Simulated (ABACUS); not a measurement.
**NbP: 7 runs along one coordinate**

System: NbP (4 atoms in the cell).
Method: Kohn-Sham DFT of a periodic cell, PBE, PseudoDojo NC SR 0.4.1 PBE standard, no spin polarisation (ABACUS 3.10.1).

The 7 runs differ only in the geometry, by an even scaling of the cell at fixed fractional positions. The structure derives from a Materials Project entry.

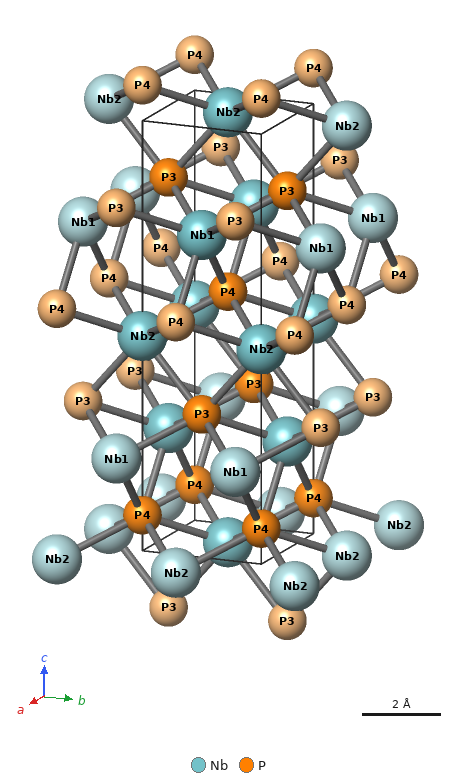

Figure 1. The structure of run 4 (ball-and-stick view of the cell 2 times as large as that of the calculation, set on its symmetry axes, seen slightly off an axis; neighbours outside the cell are drawn fainter; atoms are numbered from 1 in the order of the input).

## The input of run 4
```
INPUT_PARAMETERS
suffix              NbP
calculation         scf
basis_type          lcao
pseudo_dir          ./
orbital_dir         ./
symmetry            1
dft_functional      pbe
ecutwfc             100
pseudo_rcut         10
nspin               1
nbands              22
ks_solver           genelpa
smearing_method     fd
smearing_sigma      0.00367493
scf_thr             1e-07
scf_nmax            100
mixing_type         broyden
mixing_beta         0.7
cal_force           1
cal_stress          1
out_mul             1
```

## File STRU of run 4
```
ATOMIC_SPECIES
Nb 92.9064 Nb.upf
P 30.9738 P.upf

NUMERICAL_ORBITAL
Nb_confined-atom_7au_3s2p2d1f.orb
P_confined-atom_7au_2s2p1d.orb

LATTICE_CONSTANT
1.8897261246

LATTICE_VECTORS
-1.6749232544 1.6749232544 5.7401081759
1.6749232544 -1.6749232544 5.7401081759
1.6749232544 1.6749232544 -5.7401081759

ATOMIC_POSITIONS
Direct

Nb
0.0
2
0.2498808000 0.7498808000 0.5000000000 1 1 1
0.4998808000 0.4998808000 0.0000000000 1 1 1

P
0.0
2
0.8327477700 0.3327477700 0.5000000000 1 1 1
0.0827477700 0.0827477700 0.0000000000 1 1 1
```

## File KPT of run 4
```
K_POINTS
0
Gamma
11 11 11 0 0 0
```

Command:
```bash
OMP_NUM_THREADS=1 mpirun -np 4 abacus > log
```

Run 6 differs from it as follows:
```diff
--1.6749232544 1.6749232544 5.7401081759
-1.6749232544 -1.6749232544 5.7401081759
-1.6749232544 1.6749232544 -5.7401081759
+-1.6969642459 1.6969642459 5.8156445774
+1.6969642459 -1.6969642459 5.8156445774
+1.6969642459 1.6969642459 -5.8156445774
```

## Results, with one run withheld

| run | volume per atom (Å³) | free energy per atom, from the lowest run given (meV) | pressure (GPa) |
| --- | --- | --- | --- |
| 1 | 15.137 | 38.17 | 13.29 |
| 2 | 15.459 | 16.45 | 8.41 |
| 3 | 15.781 | 4.04 | 4.02 |
| 4 | 16.103 | 0.00 | 0.07 |
| 5 | 16.425 | 3.49 | −3.48 |
| 6 | 16.747 | ? | ? |
| 7 | 17.069 | 30.09 | −9.53 |

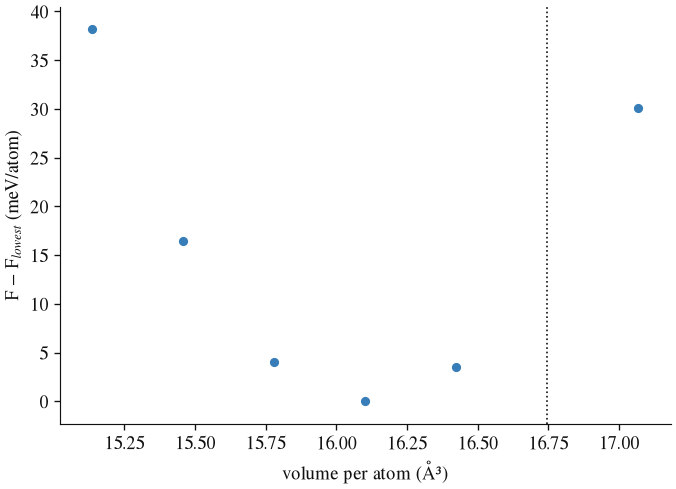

Figure 2. Free energy per atom of the runs given; the dotted line marks run 6.

Fit the runs given and predict run 6.

A cubic polynomial in V^(−2/3) (the Birch–Murnaghan form), fitted to the 6 runs given, misses them by under 0.01 meV per atom. With x = V^(−2/3) − 0.15766 Å⁻², it reads F = 0.6695 + 1518 x + 8.6172e+05 x² + 8.4139e+05 x³ (meV per atom). At run 6 it gives 13.74 meV per atom, and the run itself gives 13.75. The slope of the fit gives a pressure −dF/dV of −6.67 GPa there, and the run prints −6.67 GPa. The fit has its minimum at 16.109 Å³ per atom, where V d²F/dV² gives 187 GPa. Cell shape and fractional positions are held, so this is the stiffness under even scaling; the relaxed bulk modulus wasn't computed.

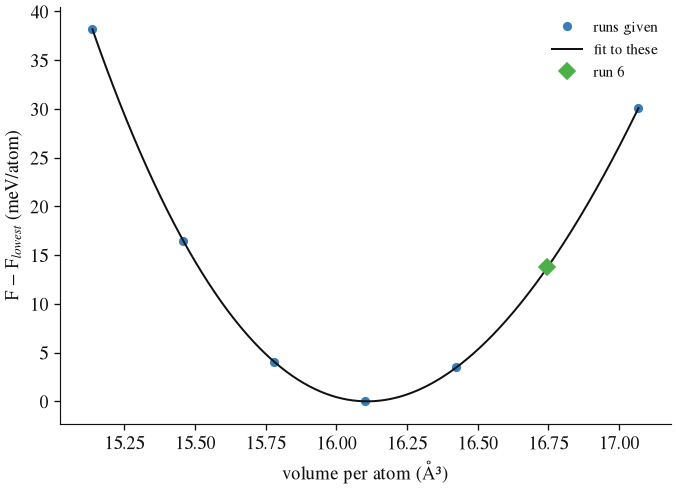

Figure 3. The fit and the withheld run.

## Some lines of the output (run 6)
```
[...]
 E_Fermi        1.0102016420         13.7444984598
 E_Fermi        1.0577798724         14.3918334946
 E_Fermi        1.0477389565         14.2552198251
 E_Fermi        1.0501477666         14.2879933675
 E_Fermi        1.0498856243         14.2844267391
 E_Fermi        1.0498853391         14.2844228582
 E_Fermi        1.0498890638         14.2844735349
 E_Fermi        1.0498892790         14.2844764630
 E_KS(sigma->0) -277.1151280159      -3770.3447430159
 E_Fermi        1.0498892502         14.2844760717
 final etot is -3770.347688 eV
 EFERMI = 14.284476072 eV
 TOTAL-PRESSURE: -66.685696 KBAR
 !FINAL_ETOT_IS -3770.3476879806553370 eV
```

Notes: Points of doubt noted for this run: home made orbitals.

Wall time of the runs with 4 atoms in the input: PBE single point, 20 s; PBE equation of state (6 runs), 19 to 20 s each. They ran on 4 MPI ranks of AMD EPYC 9B14 (Zen 4). The times give a sense of scale, and aren't a controlled comparison. The hosts were shared with other jobs, which can slow a run.
